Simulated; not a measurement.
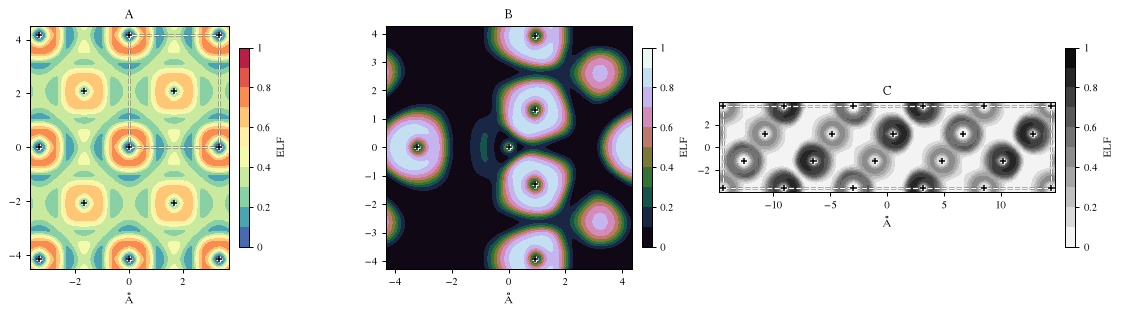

The electron localisation function of 3 systems, each on a plane through atoms (crosses mark nuclei in the plane).

All numbers below come from Kohn-Sham DFT of a periodic cell, PBEsol, built-in PAW.

System 1: TaRu, the (010) plane of the conventional cell. Space group Cmmm; a cell that goes back to a database of computed crystals (as listed there, or changed since), not necessarily the ambient phase; computed pressure about −13 GPa in this cell.

```xyz
4
Lattice="3.3413 0.0000 0.0000 0.0000 4.7301 0.0000 0.0000 0.0000 4.1624" Properties=species:S:1:pos:R:3 pbc="T T T"
Ta    0.0000    2.3650    2.0812
Ta    1.6707    0.0000    2.0812
Ru    0.0000    0.0000    0.0000
Ru    1.6707    2.3650    0.0000
```

System 2: Bi2TeSe2, the (110) plane of the conventional cell. Space group R-3m; not relaxed (largest force 1.8 eV/Å); computed pressure about 3 GPa in this cell.

```xyz
15
Lattice="4.1549 0.0000 0.0000 -2.0775 3.5983 0.0000 0.0000 0.0000 28.9414" Properties=species:S:1:pos:R:3 pbc="T T T"
Bi    0.0000    2.3989    7.7740
Bi    0.0000    0.0000   17.4210
Bi    2.0775    1.1994   27.0681
Bi    0.0000    2.3989    1.8734
Bi    0.0000    0.0000   11.5204
Bi    2.0775    1.1994   21.1675
Te    0.0000    0.0000    0.0000
Te    2.0775    1.1994    9.6471
Te    0.0000    2.3989   19.2944
Se    2.0775    1.1994    3.5230
Se    0.0000    2.3989   13.1704
Se    0.0000    0.0000   22.8174
Se    0.0000    0.0000    6.1240
Se    2.0775    1.1994   15.7711
Se    0.0000    2.3989   25.4184
```

System 3: SiO2, the (100) plane of the conventional cell. Space group R32; a cell that goes back to a database of computed crystals (as listed there, or changed since), not necessarily the ambient phase.

```yaml
crystal:
  lattice:
    - [7.95114, 0.00000, 0.00000]
    - [-3.97557, 6.88589, 0.00000]
    - [0.00000, 0.00000, 7.84963]
  atoms:
    - { symbol: Si, position: [0.11766, 0.45100, 0.16667] }
    - { symbol: Si, position: [0.78433, 0.78433, 0.50000] }
    - { symbol: Si, position: [0.45100, 0.11766, 0.83333] }
    - { symbol: Si, position: [0.33333, 0.88234, 0.16667] }
    - { symbol: Si, position: [0.00000, 0.21567, 0.50000] }
    - { symbol: Si, position: [0.66667, 0.54900, 0.83333] }
    - { symbol: Si, position: [0.54900, 0.66667, 0.16667] }
    - { symbol: Si, position: [0.21567, 0.00000, 0.50000] }
    - { symbol: Si, position: [0.88234, 0.33333, 0.83333] }
    - { symbol: O, position: [0.33352, 0.00000, 0.00000] }
    - { symbol: O, position: [0.00019, 0.33333, 0.33333] }
    - { symbol: O, position: [0.66685, 0.66667, 0.66667] }
    - { symbol: O, position: [0.66648, 0.66648, 0.00000] }
    - { symbol: O, position: [0.33315, 0.99981, 0.33333] }
    - { symbol: O, position: [0.99981, 0.33315, 0.66667] }
    - { symbol: O, position: [0.00000, 0.33352, 0.00000] }
    - { symbol: O, position: [0.66667, 0.66685, 0.33333] }
    - { symbol: O, position: [0.33333, 0.00019, 0.66667] }
    - { symbol: O, position: [0.52385, 0.85718, 0.16667] }
    - { symbol: O, position: [0.19051, 0.19051, 0.50000] }
    - { symbol: O, position: [0.85718, 0.52385, 0.83333] }
    - { symbol: O, position: [0.33333, 0.47615, 0.16667] }
    - { symbol: O, position: [0.00000, 0.80949, 0.50000] }
    - { symbol: O, position: [0.66667, 0.14282, 0.83333] }
    - { symbol: O, position: [0.14282, 0.66667, 0.16667] }
    - { symbol: O, position: [0.80949, 0.00000, 0.50000] }
    - { symbol: O, position: [0.47615, 0.33333, 0.83333] }
```

Match each panel to its system.

Panel A is system 1, TaRu: the plane holds Ta and Ru. Ta–Ru (2.67 Å): the ELF is about 0.30 at the midpoint. Panel B is system 3, SiO2: the plane holds Si and O. Si–O (1.61 Å): the ELF peaks at about 0.85 between the atoms: a polar covalent bond. Panel C is system 2, Bi2TeSe2: the plane holds Bi, Te and Se. Bi–Se (2.91 Å): the ELF is about 0.45 at the midpoint and 0.35 at its lowest between the atoms.

Wall time of the runs: PBEsol band structure (2 runs, 2 to 9 atoms), 5.8 to 22 s each on 2 to 4 threads; PBEsol single point (5 atoms), 14 s on one thread. They ran on various Arm Neoverse and Intel Xeon processors. Launch command of the longest: `dft run input.yaml --threads 4 --pin off --max-ram 11264MiB --backend cpu --events-out ev --progress --plain --runs-dir out`. This isn't a like-for-like benchmark. The hosts were shared with other jobs. The program was a development build.
